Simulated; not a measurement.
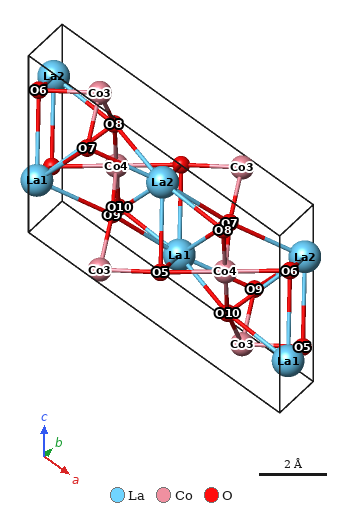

This is the input geometry for a relaxation of solid LaCoO₃ (built on the LaCoO3-type type) (coarse preliminary run). A ball-and-stick model of the conventional cell (2 times the calculation's cell), seen slightly off an axis. Lengths and directions refer to the drawn axes.

The calculation used DFT PBE+U, scalar-relativistic, plane waves, PAW.

The input:
```yaml
crystal:
  lattice:
    - [4.6380607114, -2.7248226576, 0.0]
    - [4.6380607114, 2.7248226576, 0.0]
    - [-3.0372148024, 0.0, 4.4393705415]
  atoms:
    - { symbol: La, position: [0.74981, 0.25019, 0.25] }
    - { symbol: La, position: [0.25019, 0.74981, 0.75] }
    - { symbol: Co, position: [0.0, 0.5, 0.0], spin: 0.05 }
    - { symbol: Co, position: [0.5, 0.0, 0.5], spin: 0.05 }
    - { symbol: O, position: [0.3068, 0.6932, 0.25] }
    - { symbol: O, position: [0.6932, 0.3068, 0.75] }
    - { symbol: O, position: [0.1961, 0.2625, 0.7052] }
    - { symbol: O, position: [0.7375, 0.8039, 0.7948] }
    - { symbol: O, position: [0.8039, 0.7375, 0.2948] }
    - { symbol: O, position: [0.2625, 0.1961, 0.2052] }
basis:
  ecutwfc: 420
  ecutrho_ratio: 4
kpoints:
  mp_grid: { grid: [4, 4, 4] }
hamiltonian:
  xc: pbe
  hubbard: { sites: [{ species: Co, l: d, u_eff: 3.3 }] }
scf:
  occupations: { method: gaussian, width: 0.05 }
  lower_state_search: "off"
output:
  forces: true
  stress: true
  eigenvalues: true
  populations: true
magnetization:
  spin_polarized: true
relax:
  f_tol: 0.04
  max_steps: 40
  cell: { stress_tol: 0.4, fix: [volume] }
checkpoint:
  read: start.run
  write: ck
  compress: false
  write_wavefunctions: false
  write_every: 100000
```

Command:
```bash
dft run input.yaml --threads 4 --pin off --max-ram 8192MiB --backend cpu --events-out ev --progress --plain --runs-dir out
```

Q: Where does the relaxation end?

A: The largest moves relative to the cell, 0.078 Å, are those of O7, O8, O9 and O10. O8 goes roughly along [2 −1 3]. By element the largest moves are O 0.078 Å, La 0.003 Å. Co stays in place. The drawn cell changes at constant volume: a 9.276 → 9.247 Å (−0.3 %), b 5.450 → 5.458 Å (+0.2 %), c 5.379 → 5.364 Å (−0.3 %), β 124.4° → 124.0°. Some distances before and after: La1–O7 2.994 → 3.060 Å, La1–O7 (another image) 2.457 → 2.404 Å, La1–O10 2.660 → 2.703 Å, La1–O10 (another image) 2.747 → 2.706 Å. Among the angles between lasting bonds that change: Co3–O7–Co4 163.8° → 160.6°, La2–O7–Co3 90.2° → 87.5°, La1–O7–Co4 97.0° → 99.6°. The space group (tolerance 0.01 Å) goes from C2/c (No. 15) to R-3c (No. 167). The energy falls by 9.1 meV per atom in 4 accepted moves (5 points after the start). Largest force component: 0.63 eV/Å at the start, 0.026 eV/Å at the end. The pressure goes from 1.96 to 2.22 GPa. At 1 point the geometry stayed and the basis and grid were re-selected for the new cell (energy shift of less than 0.05 meV per atom at most each time). The program noted that the starting moments weren't kept. Cost: 96 s on 4 threads of Intel(R) Xeon(R) Platinum 8259CL CPU @ 2.50GHz (Skylake/Cascade Lake), with other jobs on the host, peak memory 0.87 GiB.

The end point in the same view:

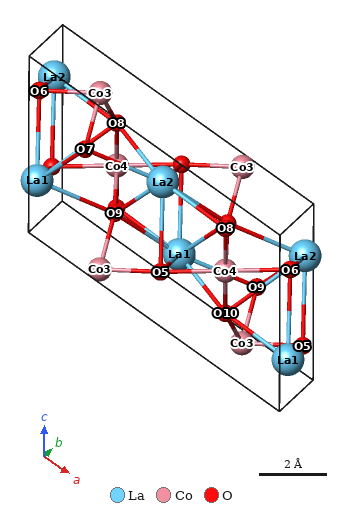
